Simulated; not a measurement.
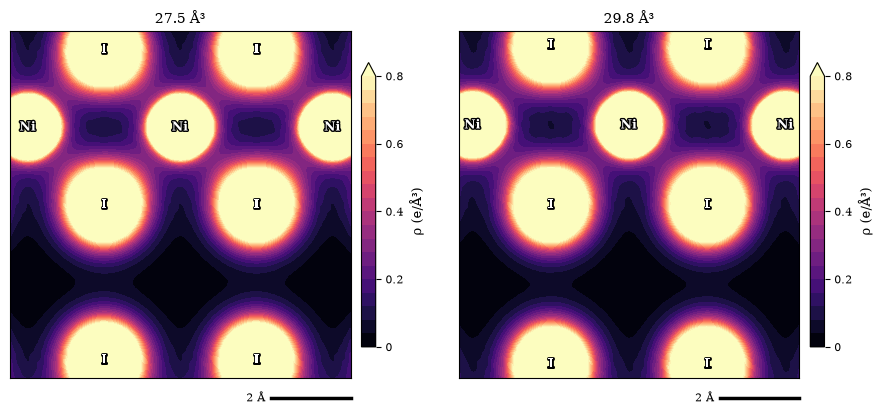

NiI$_{2}$. The valence pseudo-density of cells scaled evenly to different volumes (given per atom above each panel), on the (011) plane of each (indices in the axes of the cell below), at one length scale and on one colour scale.

Spin-polarised.

Computed with an electronic-structure code, Kohn-Sham DFT of a periodic cell, PBE, built-in PAW.

Core electrons are frozen (PAW), and the valence fields are smoothed inside the atomic spheres.

The largest cell:

```cif
data_structure
_symmetry_space_group_name_H-M 'P 1'
_symmetry_Int_Tables_number 1
_cell_length_a 3.9432
_cell_length_b 7.0107
_cell_length_c 3.9432
_cell_angle_alpha 106.333
_cell_angle_beta 60.000
_cell_angle_gamma 106.333
_cell_volume 89.29
loop_
_atom_site_label
_atom_site_type_symbol
_atom_site_fract_x
_atom_site_fract_y
_atom_site_fract_z
_atom_site_occupancy
I1 I 0.75000 0.25000 0.75000 1
I2 I 0.25000 0.75000 0.25000 1
Ni1 Ni 0.00000 0.00000 0.00000 1
```

| volume (Å³/atom) | Ni–I contact in the plane (Å) | ρ at its midpoint (e/Å³) | pressure (GPa) | largest moment (μB) | 
| --- | --- | --- | --- | --- |
| 27.47 | 2.742 | 0.351 | 1.5 | 1.24 | 
| 29.19 | 2.798 | ? | ? | ? | 
| 29.76 | 2.816 | 0.312 | −1.6 | 1.30 | 

Q: What values belong in the row with question marks?

A: Over the known rows ln ρ falls by 1.59 per Å of Ni–I distance (the line through the two), which gives 0.321 e/Å³ at 2.798 Å; the calculation gives 0.321 e/Å³. For the pressure, a straight line in volume between the neighbouring rows gives −0.8 GPa; the calculation gives −0.9. For the largest moment, a straight line in volume between the neighbouring rows gives 1.29 μB; the calculation gives 1.29.

Time and hardware: 3 timed runs behind this (PBE single point; inputs of 3 atoms) needed 25 to 26 s of wall time each, on one thread of Intel Xeon at 2.3 GHz. Launch command: `dft run input.yaml --threads 1 --pin off --max-ram 3584MiB --backend cpu --events-out ev --progress --plain --runs-dir out`. The hosts were shared, so the times are rough. The program was a development build.
